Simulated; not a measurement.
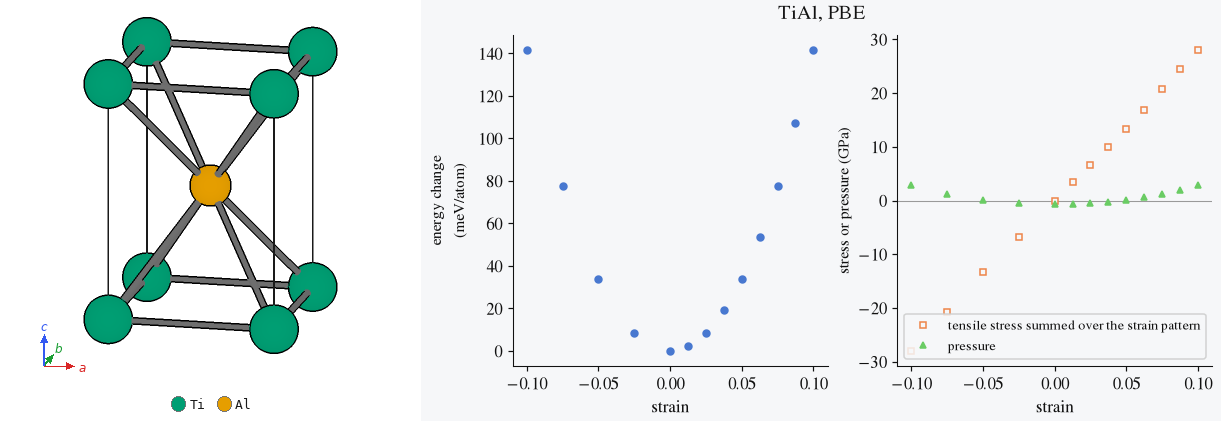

The picture above shows the energy change, tensile stress summed over the strain pattern and pressure against strain for TiAl, space group P4/mmm (No. 123). The cell is drawn beside the plot.

Structure:
```yaml
crystal:
  lattice:
    - [2.83730, 0.00000, 0.00000]
    - [0.00000, 2.83730, 0.00000]
    - [0.00000, 0.00000, 4.05910]
  atoms:
    - { symbol: Ti, position: [0.00000, 0.00000, 0.00000] }
    - { symbol: Al, position: [0.50000, 0.50000, 0.50000] }
```

Computed with an electronic-structure code: homogeneous strain of a crystal along one Voigt pattern with engineering shear, fractional coordinates fixed, by plane-wave density functional theory with PAW datasets, free energies less that of the undisturbed cell, pressure positive in compression; scalar-relativistic. Level: PBE, no spin polarisation.

```json
{"setting": "wave cutoff", "value": "420 eV"}
{"setting": "k mesh", "value": "16×16×12"}
{"setting": "occupations", "value": "Gaussian"}
{"setting": "smearing width", "value": "0.15 eV"}
{"setting": "k shift", "value": "(0, 0, 0) (mesh steps)"}
{"setting": "start", "value": "as given"}
{"setting": "strain pattern", "value": "(1, -1, 0, 0, 0, 0) (xx yy zz yz xz xy with engineering shear)"}
```

The points at strain −0.075, −0.025, 0.05 and 0.1 follow from computed ones by symmetry.

**Is the given structure stable along this path?**

Yes: the energy rises on both sides of the starting structure, which is therefore a minimum along this path.

**What does the tensile stress summed over the strain pattern do across the range?**

It rises from −28.0 GPa at strain −0.1000 to 28.0 GPa at 0.1000, and changes sign near 0.000.

**How does the pressure vary with strain?**

It goes from 2.902 GPa at strain −0.1000 to 2.902 GPa at 0.1000, not monotonically, with a low of −0.704 GPa at 0.0000, and changes sign near −0.044 and 0.045.

Caveats: reference crystal is not relaxed.

Timing: 9 of the runs behind this (PBE single point; inputs of 2 atoms) took 11 to 17 s of wall time each (median 11 s), on one thread of Intel Xeon Platinum 8259CL (Skylake/Cascade Lake). Launch command: `dft run input.yaml --threads 1 --pin off --max-ram 2560MiB --backend cpu --events-out ev --progress --plain --runs-dir out`. The hosts were shared with other jobs. The program was a development build.
